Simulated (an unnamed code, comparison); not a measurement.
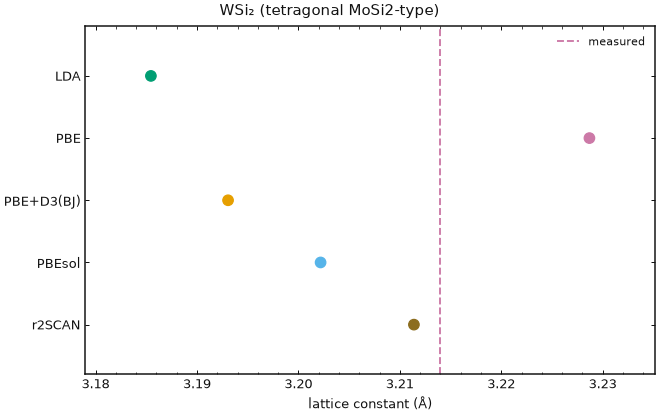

Plotted: lattice constant a (I4/mmm, standard setting) by several levels of theory beside the measured value for WSi₂ (tetragonal MoSi2-type), space group I4/mmm (No. 139).

Calculation (unnamed code): density functional and related methods for the ideal system with static nuclei, beside a published experiment.

The measurement: powder X-ray diffraction; Czochralski-grown material.

Settings: LDA: 420 eV, k mesh 18×18×18, own relaxed cell; PBE: 420 eV, k mesh 18×18×18, own relaxed cell; PBE+D3(BJ): 420 eV, k mesh 18×18×18, own relaxed cell; PBEsol: 420 eV, k mesh 18×18×18, own relaxed cell; r2SCAN: 500 eV, k mesh 18×18×18, own relaxed cell.

### What is the measured value?

The measured value is 3.21395 Å.

### Which level comes nearest, and how far is each from the measurement?

Nearest: r2SCAN. From nearest to farthest: r2SCAN 3.211 (−0.1 %); PBEsol 3.202 (−0.4 %); PBE 3.229 (+0.5 %); PBE+D3(BJ) 3.193 (−0.6 %); LDA 3.185 (−0.9 %) (values in Å).

Caveats: about the measurement and the calculation: same quantity of the same phase; measured presumably at room temperature, computed with static nuclei; runs made as convergence tests (coarser mesh, lower cutoff, thinner slab) are left out here.

Notes kept with the whole set of runs made for this paper; some concern runs or levels that aren't shown here:
- Warning in the output of PBE, cutoff lowered to 240 eV probe on 8×8×8, PBE, cutoff lowered to 240 eV relax on 18×18×18, PBE, cutoff lowered to 240 eV tightm on 18×18×18: Warning: basis.ecutwfc = 240 eV is below the records' recommended 420 eV, and the density's cutoff is lower with it unless basis.ecutrho_ratio is high enough to keep the records' density cutoff: compare with a run at a higher cutoff
- Cells, moduli and phonons were computed without spin-orbit coupling.
- The levels marked 'coarse k mesh' or 'cutoff lowered' are unconverged on purpose, to show what the saving costs.
- The runs used are flagged as follows: the cutoff lies below the one recommended for the datasets (PBE, cutoff lowered to 240 eV probe on 8×8×8, PBE, cutoff lowered to 240 eV relax on 18×18×18, PBE, cutoff lowered to 240 eV tightm on 18×18×18).
- The levels differ in their occupations: smearing of 0.15 eV for PBE, coarse k mesh, PBE, cutoff lowered to 240 eV, PBE, PBEsol, r2SCAN; smearing of 0.1 eV for LDA, PBE+D3(BJ).

The computed values:

```tsv
source	lattice constant (Å)
LDA	3.185
PBE	3.229
PBE+D3(BJ)	3.193
PBEsol	3.202
r2SCAN	3.211
measured	3.214
```

Time and hardware: 15 of the runs behind this (unnamed code; inputs of 3 atoms) needed 1.2 s to 3.8 min of wall time each (median 92 s), on 1 to 2 threads of various Arm Neoverse and Intel Xeon processors. Among them: PBE single point (2 runs), 1.2 to 2.1 s each on one thread; PBEsol single point, 2.9 s on one thread; PBEsol cell relaxation (2 runs), 84 to 92 s each on one thread; r2SCAN cell relaxation (2 runs), 92 to 93 s each on 2 threads; LDA cell relaxation, 1.7 min on one thread; PBE+D3(BJ) cell relaxation, 1.7 min on one thread. Launch command of the longest: `dft run input.yaml --threads 1 --pin off --max-ram 2560MiB --backend cpu --events-out ev --progress --plain --runs-dir out`. The times give a sense of scale, and aren't a controlled comparison. The hosts were shared, and the unnamed code was a development build.
